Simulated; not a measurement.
Cell and atoms:

```yaml
crystal:
  lattice:
    - [3.15429, 0.00000, 0.00000]
    - [-1.57714, 2.73169, 0.00000]
    - [0.00000, 0.00000, 18.81005]
  atoms:
    - { symbol: W, position: [0.66667, 0.33333, 0.50000] }
    - { symbol: W, position: [0.33333, 0.66667, 0.82295] }
    - { symbol: W, position: [0.33333, 0.66667, 0.17705] }
    - { symbol: S, position: [0.66667, 0.33333, 0.90668] }
    - { symbol: S, position: [0.66667, 0.33333, 0.26078] }
    - { symbol: S, position: [0.33333, 0.66667, 0.58371] }
    - { symbol: S, position: [0.66667, 0.33333, 0.73922] }
    - { symbol: S, position: [0.66667, 0.33333, 0.09332] }
    - { symbol: S, position: [0.33333, 0.66667, 0.41629] }
```

Question: What crystal do these data define?

Answer: The material is WS2. The atoms follow space group P-6m2 (No. 187); the Bravais lattice is primitive hexagonal. There are 9 atoms in the cell: 3 W, 6 S. The polyhedra are WS6 trigonal prisms; they share edges. About every W there are six S in a trigonal prismatic arrangement at 2.41 Å. Each S atom is coordinated by three W in a trigonal pyramidal arrangement at 2.41 Å. Some metal-metal contacts may not be counted. The contacts within bonding distance build WS2 layers parallel to (001).

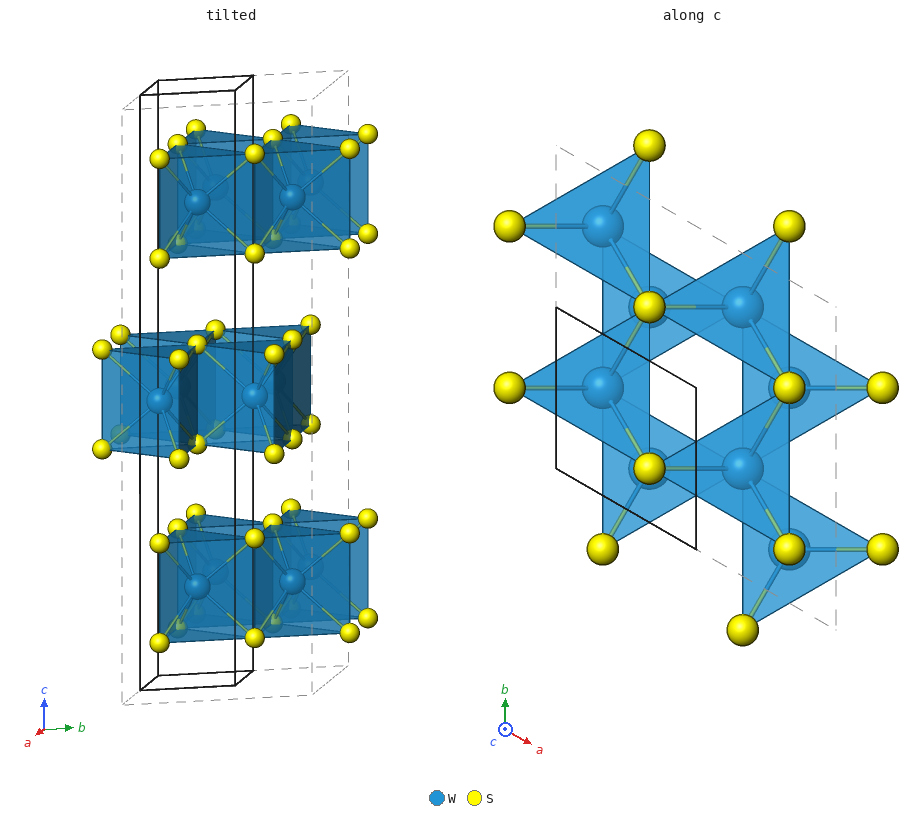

An orthographic polyhedral view of the structure, slightly off an axis and along the c axis. Shown are 2×2×1 repeats of the conventional unit cell, one of them outlined in solid lines. Some neighbours outside the box are added.

Its origin is a structure listed in the Materials Project. Relaxation method: unnamed code, DFT PBE+D3(BJ), scalar-relativistic, plane waves, PAW.

Timing: a run of the PBE+D3(BJ) cell relaxation behind this (9 atoms in its input) needed 3.5 min of wall time on 4 threads of Arm Neoverse V1, with a peak memory of 0.71 GiB. Launch command: `dft run input.yaml --threads 4 --pin off --max-ram 10240MiB --backend cpu --events-out ev --progress --plain --runs-dir out`. The host was shared, so the time is rough. The program was a development build.
